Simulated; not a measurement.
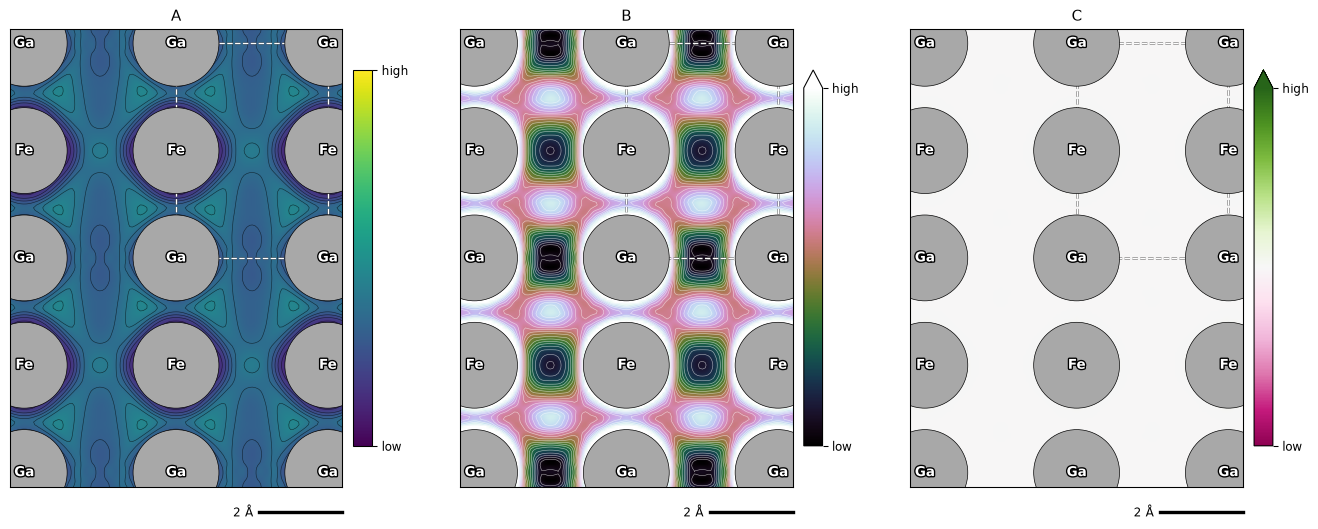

GaFe3: 3 fields on the (110) plane of the conventional cell, with unlabelled colour scales. Grey discs cover the atomic cores.

Space group Pm-3m; a structure taken from a database or generated by program, which may or may not match a known phase; spin-polarised.

These are results of DFT PBE, scalar-relativistic, plane waves, PAW, not measurements.

```xyz
4
Lattice="3.6553 0.0000 0.0000 0.0000 3.6553 0.0000 0.0000 0.0000 3.6553" Properties=species:S:1:pos:R:3 pbc="T T T"
Ga    0.0000    0.0000    0.0000
Fe    0.0000    1.8276    1.8276
Fe    1.8276    0.0000    1.8276
Fe    1.8276    1.8276    0.0000
```

Question: The panels show electron localisation function, spin density and valence pseudo-density in some order. Assign them.

Answer: Panel A: electron localisation function. Panel B: valence pseudo-density. Panel C: spin density (confined to the magnetic sites and close to zero elsewhere). From the grid: Ga–Fe (2.58 Å): ρ at the midpoint is about 0.29 e/Å³; the ELF is about 0.30 at the midpoint.

Cost: the run behind this (4 atoms in its input, 2 SCF iterations) took 63 s (wall time) on one thread of Arm Neoverse V2, with a peak memory of 0.52 GiB. Launch command: `dft run input.yaml --threads 1 --pin off --max-ram 2560MiB --backend cpu --events-out ev --progress --plain --runs-dir out`. The host was shared, and the program was a development build.
